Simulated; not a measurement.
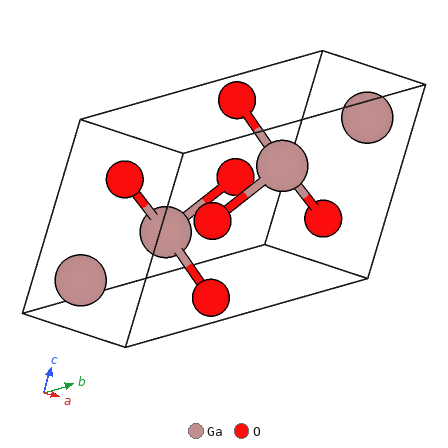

System: Ga₂O₃, space group R-3c (No. 167). The picture shows the cell.

Starting cell:
```
CELL_PARAMETERS angstrom
2.49230 1.43893 4.48067
-2.49230 1.43893 4.48067
0.00000 -2.87786 4.48067
ATOMIC_POSITIONS crystal
Ga 0.35540 0.35540 0.35540
Ga 0.14460 0.14460 0.14460
Ga 0.64460 0.64460 0.64460
Ga 0.85540 0.85540 0.85540
O 0.55363 0.94637 0.25000
O 0.25000 0.55363 0.94637
O 0.94637 0.25000 0.55363
O 0.44637 0.05363 0.75000
O 0.75000 0.44637 0.05363
O 0.05363 0.75000 0.44637
```

Calculation: one atom of a crystal moved along a line, all else fixed, by plane-wave density functional theory with PAW datasets, free energies less that of the undisturbed cell; scalar-relativistic. Level: r2SCAN, no spin polarisation.

```csv
setting,value
wave cutoff,500 eV
k mesh,6×6×6
occupations,Gaussian
smearing width,0.05 eV
k shift,"(0, 0, 0) (mesh steps)"
start,relaxed
moved atom,1
direction,"(0.7071, 0.7071, 0) (Cartesian unit vector)"
```

Predict the energy change against displacement. The displacement takes the values −0.450, −0.300, −0.150, 0.000, 0.075, 0.150, 0.225, 0.300, 0.375, 0.450 Å.

The energy rises on both sides of the starting structure, which is therefore the lowest of these points. The energy change is 1.74 eV/cell at displacement −0.450 Å and 2.22 eV/cell at 0.450 Å; the lowest computed point is at displacement 0.000 Å (0.00 eV/cell), in a single well. The harmonic force constant k (E = k x²/2 near the start) is 17.2 eV/Å².

```json
{"displacement (Å)": "-0.450", "energy change (eV/cell)": "1.74"}
{"displacement (Å)": "-0.300", "energy change (eV/cell)": "0.76"}
{"displacement (Å)": "-0.150", "energy change (eV/cell)": "0.19"}
{"displacement (Å)": "0.000", "energy change (eV/cell)": "0.00"}
{"displacement (Å)": "0.075", "energy change (eV/cell)": "0.05"}
{"displacement (Å)": "0.150", "energy change (eV/cell)": "0.20"}
{"displacement (Å)": "0.225", "energy change (eV/cell)": "0.48"}
{"displacement (Å)": "0.300", "energy change (eV/cell)": "0.89"}
{"displacement (Å)": "0.375", "energy change (eV/cell)": "1.46"}
{"displacement (Å)": "0.450", "energy change (eV/cell)": "2.22"}
```

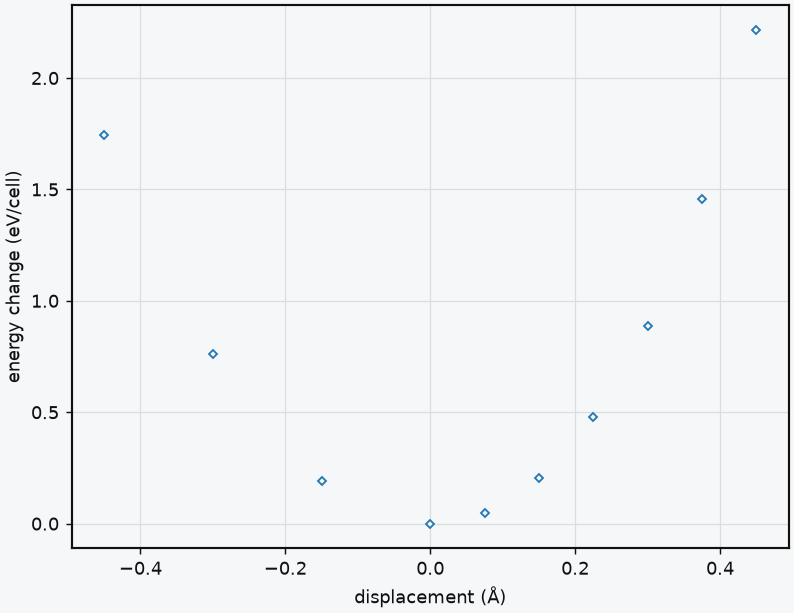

Timing: 10 of the runs behind this (r2SCAN single point; inputs of 10 atoms) needed 8.3 to 58 s of wall time each (median 43 s), on 2 threads of virtual AMD Turin (Zen 5). Launch command: `dft run input.yaml --threads 2 --pin off --max-ram 5120MiB --backend cpu --events-out ev --progress --plain --runs-dir out`. The hosts were shared with other jobs. The program was a development build.
